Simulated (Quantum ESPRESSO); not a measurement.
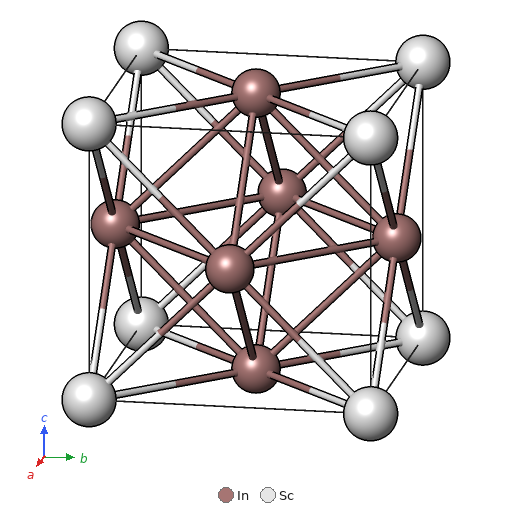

System: ScIn₃, space group Pm-3m (No. 221). The picture shows the conventional cell.

Input file:
```
&CONTROL
  calculation = 'scf'
  prefix = 'pwscf'
  outdir = './tmp'
  pseudo_dir = './pseudo'
  tprnfor = .true.
  tstress = .true.
  disk_io = 'nowf'
/
&SYSTEM
  ibrav = 0
  nat = 4
  ntyp = 2
  ecutwfc = 60
  ecutrho = 440
  nbnd = 34
  occupations = 'smearing'
  smearing = 'fd'
  degauss = 0.00367493
/
&ELECTRONS
  conv_thr = 8d-10
  electron_maxstep = 120
  mixing_beta = 0.5
/
ATOMIC_SPECIES
In   114.8180 In.pbe-dn-rrkjus_psl.0.2.2.UPF
Sc    44.9559 Sc_ONCV_PBE-1.0.oncvpsp.upf
CELL_PARAMETERS angstrom
   4.4600000000    0.0000000000    0.0000000000
   0.0000000000    4.4600000000    0.0000000000
   0.0000000000    0.0000000000    4.4600000000
ATOMIC_POSITIONS crystal
In     0.5000000000    0.5000000000    0.0000000000
In     0.5000000000    0.0000000000    0.5000000000
In     0.0000000000    0.5000000000    0.5000000000
Sc     0.0000000000    0.0000000000    0.0000000000
K_POINTS automatic
6 6 6 0 0 0
```

Run as:
```bash
OMP_NUM_THREADS=1 pw.x -in pw.in > pw.out
```

Computed with Quantum ESPRESSO 7.5: plane-wave DFT, no spin polarisation; energies at scaled volumes of the given cell, shape and fractions fixed, counted from the fit's minimum, third-order Birch-Murnaghan fit. Level: PBE.

- k mesh: 6×6×6
- occupations: Fermi–Dirac
- smearing width: 0.05 eV
- potentials: SSSP 1.3 efficiency PBE
- wave cutoff: 816.3 eV
- density cutoff: 5987 eV

Describe the result: the energy and pressure against volume. The volume takes the values 20.85, 21.29, 21.74, 22.18, 22.62, 23.07, 23.51 Å³/atom.

A third-order Birch–Murnaghan fit gives V0 = 23.35 Å³/atom, B0 = 58.5 GPa and B′ = 4.6. The energy falls from 60.50 meV/atom at volume 20.85 Å³/atom to 0.20 meV/atom at 23.51 Å³/atom. The pressure falls from 8.46 GPa at volume 20.85 Å³/atom to −0.50 GPa at 23.51 Å³/atom, and changes sign near 23.31 Å³/atom.

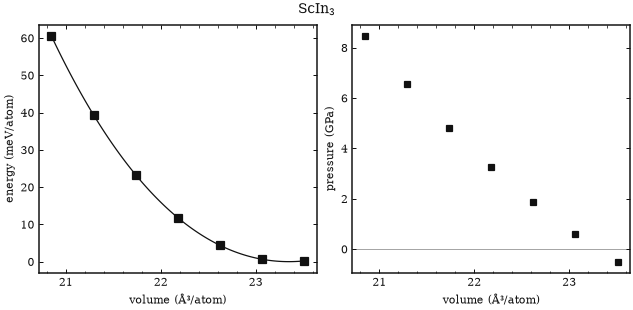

The PBE equation of state behind this (4 atoms in its input) took 9.1 min on one thread of Arm Neoverse V1. The host was shared with other jobs.
